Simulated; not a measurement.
## Si$_{4}$H$_{2}$O: geometry relaxation (part 4 of 4)

Si$_{4}$H$_{2}$O (slab, 28 atoms in the cell); DFT PBE+D3(BJ), scalar-relativistic, plane waves, PAW, no spin polarisation; cutoff 420 eV, 3×3×1 k-mesh, Gaussian smearing of 0.05 eV. The structure derives from an entry of the Crystallography Open Database. The input holds or restrains some coordinates. It belongs to a series of runs on one base structure; here: clean slab, lower planes held.

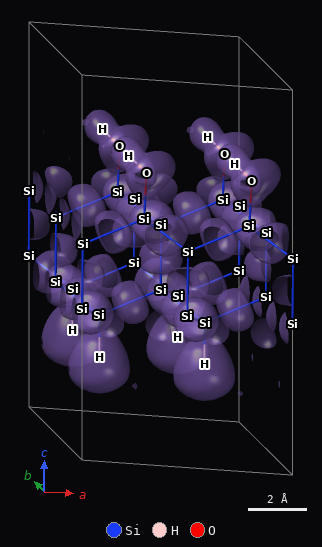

Fig. 1: Isosurface of the ELF at 0.75 (purple), seen slightly off an axis. Core shells and regions of very low density are left out. Sticks mark near contacts. Counts are for one cell; the picture repeats the cell along the surface.  Values along some short contacts: O–H (0.97 Å): the ELF climbs to about 1 towards the hydrogen, as it does in any bond to H (a covalent bond by its length). The fields are those of the smooth PAW valence density.

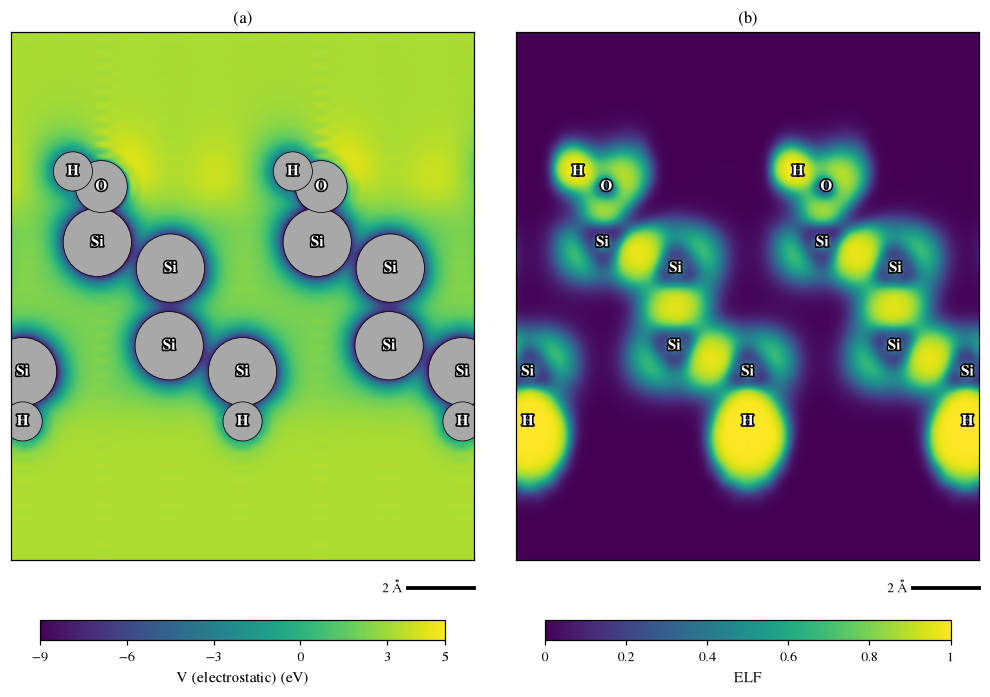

Fig. 2: (a) electrostatic potential energy of an electron; (b) electron localisation function on the (110) plane of the calculation cell, a cut from vacuum to vacuum. Grey discs, where drawn, cover atomic cores. O–H (0.97 Å): the ELF climbs to about 1 towards the hydrogen; a covalent bond by its length. Si–H (1.50 Å): the ELF climbs to about 1 towards the hydrogen (a covalent bond by its length). Si–O (1.69 Å): the ELF peaks at about 0.85 between the atoms, which marks a polar covalent bond.

### Key numbers

```tsv
quantity	value
outcome	converged under the restraints of the input
electrons treated	96
free energy	−12575.1383 eV
vacuum level above the Fermi level, top face	3.78 eV
vacuum level above the Fermi level, bottom face	4.02 eV
Fermi energy	−0.662 eV
gap on the k-point mesh	1.13 eV
final volume	1204.37 Å³
vacuum level above the Fermi level (upper face)	3.78 eV
largest force (length of the vector) at the end, held atoms and coordinates included	0.153 eV/Å
hardware	4 threads of AMD EPYC 7571, 32 GiB of memory available, shared host
wall time	3.7 min (CPU time 14 min)
peak memory	2.2 GiB
```

### Notes

The program warns: the exchange-correlation potential is rough where the density is thin.
